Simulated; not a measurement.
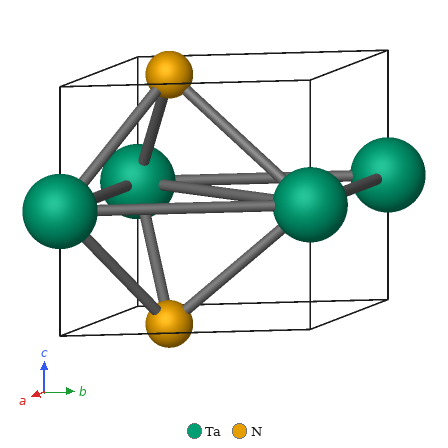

System: TaN, space group P-6m2 (No. 187). The picture shows the conventional cell.

The given structure:
```cif
data_structure
_symmetry_space_group_name_H-M 'P 1'
_symmetry_Int_Tables_number 1
_cell_length_a 2.9380
_cell_length_b 2.9380
_cell_length_c 2.8830
_cell_angle_alpha 90.000
_cell_angle_beta 90.000
_cell_angle_gamma 120.000
_cell_volume 21.55
loop_
_atom_site_label
_atom_site_type_symbol
_atom_site_fract_x
_atom_site_fract_y
_atom_site_fract_z
_atom_site_occupancy
Ta1 Ta 0.00000 0.00000 0.50000 1
N1 N 0.66667 0.33333 0.00000 1
```

How it was computed, with an electronic-structure code: all-electron LAPW DFT, no spin polarisation; energies at scaled volumes of the given cell, shape and fractions fixed, counted from the fit's minimum, third-order Birch-Murnaghan fit. Level: LDA.

```json
{"setting": "k mesh", "value": "10×10×9"}
{"setting": "occupations", "value": "Fermi–Dirac"}
{"setting": "smearing width", "value": "0.05 eV"}
{"setting": "potentials", "value": "all electron LAPW, scalar relativistic"}
{"setting": "program settings", "value": "basis error eV/atom 0.001"}
```

Predict the energy and pressure against volume. The volume takes the values 10.13, 10.34, 10.56, 10.78, 10.99, 11.21, 11.42 Å³/atom.

A third-order Birch–Murnaghan fit gives V0 = 10.43 Å³/atom, B0 = 378 GPa and B′ = 4.3. The energy is 10.79 meV/atom at volume 10.13 Å³/atom and 94.90 meV/atom at 11.42 Å³/atom; the lowest computed point is at volume 10.34 Å³/atom (0.84 meV/atom). The pressure falls from 11.79 GPa at volume 10.13 Å³/atom to −28.27 GPa at 11.42 Å³/atom, and changes sign near 10.43 Å³/atom.

```csv
volume (Å³/atom),energy (meV/atom),pressure (GPa)
10.13,10.79,11.79
10.34,0.84,3.17
10.56,1.88,-4.57
10.78,12.78,-11.50
10.99,32.51,-17.72
11.21,60.16,-23.28
11.42,94.90,-28.27
```

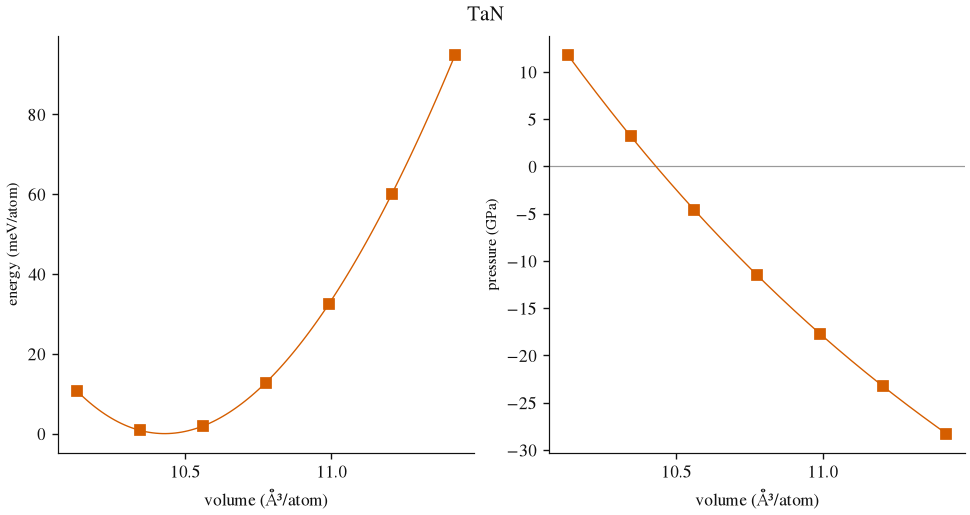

Limits of the calculation: the atomic fractions, and in a volume scan the shape, are frozen while scaling, which makes layered, chain and framework solids too stiff.

Time and hardware: a run of the LDA equation of state behind this (2 atoms in its input) took 2.6 min of wall time on one thread of AMD EPYC 7R13 (Zen 3). The host was shared, and the program was a development build.
